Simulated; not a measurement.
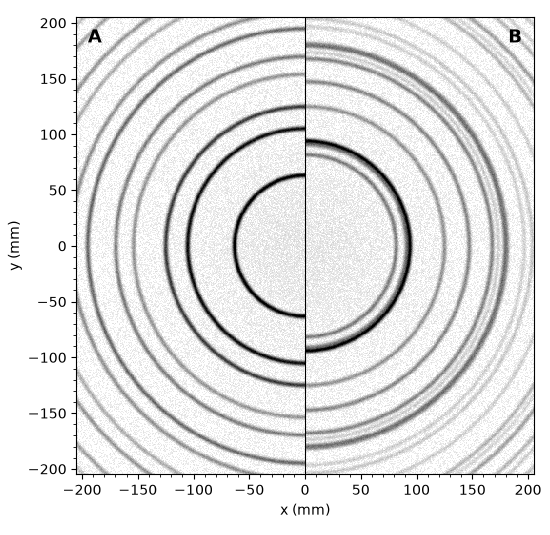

Simulated X-ray powder rings on a flat area detector normal to the beam: λ = 0.7107 Å, sample-to-detector distance 360 mm, axes in mm from the beam centre, for a fine-grained powder without texture. Kinematic intensities with B = 0.3 Å² for all atoms, without absorption; brightness goes as intensity to the power 0.5, clipped at the top, with counting noise. Reflections closer than the ring width show as one ring. The left and right halves show two different samples, each scaled to its strongest ring.

Structure 1:
```cif
data_structure
_symmetry_space_group_name_H-M 'P6_3/mmc'
_symmetry_Int_Tables_number 194
_cell_length_a 3.6853
_cell_length_b 3.6853
_cell_length_c 5.7482
_cell_angle_alpha 90.000
_cell_angle_beta 90.000
_cell_angle_gamma 120.000
_cell_volume 67.61
loop_
_atom_site_label
_atom_site_type_symbol
_atom_site_symmetry_multiplicity
_atom_site_Wyckoff_symbol
_atom_site_fract_x
_atom_site_fract_y
_atom_site_fract_z
_atom_site_occupancy
Y1 Y 2 c 0.33333 0.66667 0.25000 1
```

Structure 2:
```
Y
1.0
     7.09083    0.00000    0.00000
     0.00000    7.09083    0.00000
     0.00000    0.00000    7.09083
Y
8
Direct
  0.75000 0.75000 0.75000
  0.00000 0.50000 0.00000
  0.75000 0.25000 0.25000
  0.00000 0.00000 0.50000
  0.25000 0.75000 0.25000
  0.50000 0.50000 0.50000
  0.25000 0.25000 0.75000
  0.50000 0.00000 0.00000
```

Origins: 1, the geometry relaxed with DFT, BLYP, plane waves (420 eV) with PAW, scalar-relativistic; 2, the input geometry of an electronic-structure calculation (not necessarily at equilibrium); the starting structure was generated, so it need not be a known form of this composition.

**Which structure gives which half?**

Half A is structure 2 (Y): 111 at 63.2 mm (d = 4.09 Å), 220 at 105.3 mm (d = 2.51 Å), 311 at 124.9 mm (d = 2.14 Å), 400 at 153.8 mm (d = 1.773 Å).
Half B is structure 1 (Y): 100 at 81.7 mm (d = 3.19 Å), 002 + 101 at 93.4 mm (d = 2.87 + 2.79 Å), 102 at 125.0 mm (d = 2.14 Å), 110 at 147.2 mm (d = 1.843 Å).

Timing: of two timed runs behind this (inputs of 2 atoms), the shorter needed 10 s of wall time and the longer 13 s, on one thread (processor not recorded). Of these: BLYP relaxation, 13 s. The program was a development build.
